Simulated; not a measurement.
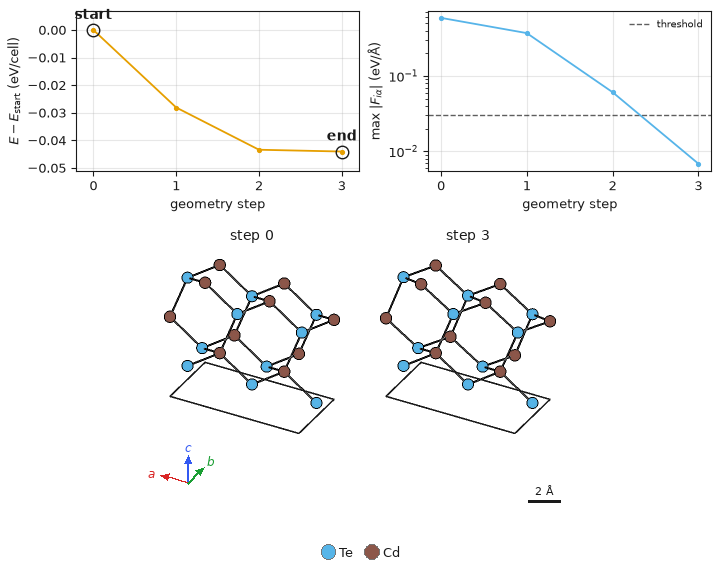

First and last geometry of a constrained relaxation of a slab of composition CdTe (cut from the F-43m phase), with the history of the run. A ball-and-stick model of the 2 × 1 repeat of the cell, outlined in the plane, without the vacuum, seen from a free direction.

Case: clean slab, lower half held. The slab is the (1 0 0) face of CdTe. 3 atoms are held fixed.

Computed with DFT r2SCAN, scalar-relativistic, plane waves, PAW. Set-up: plane-wave cutoff 500 eV; k-point mesh 6 × 6 × 1; occupations gaussian; smearing width 0.05 eV; no spin polarisation; dipole correction; atoms relaxed in a fixed cell; force threshold 0.03 eV/Å; at most 70 steps.

**Did the run converge, and what did it change?**

It converged. The largest move is that of a Cd atom, 0.11 Å along the normal (−c). Largest moves by element: Cd 0.11 Å, Te 0.04 Å. The lattice vectors keep their values. Some distances before and after: Cd–Te 2.839 → 2.928 Å, Cd–Te 2.839 → 2.777 Å. Bond angles that change, for instance: Te–Cd–Te 109.5° → 104.7°, Cd–Te–Cd 109.5° → 104.7°, Te–Cd–Te 109.5° → 113.2°. Over 3 geometry steps the energy falls by 44.0 meV per cell of the calculation. The largest force component left free by the constraints goes from 0.59 to 0.0069 eV/Å.

A run of the r2SCAN relaxation behind this (6 atoms in its input) took 2.8 min of wall time on 4 threads of Arm Neoverse V1, with a peak memory of 2.4 GiB. Command: `dft run input.yaml --threads 4 --pin off --max-ram 10240MiB --backend cpu --events-out ev --progress --plain --runs-dir out`. The host was shared with other jobs. The program was a development build.
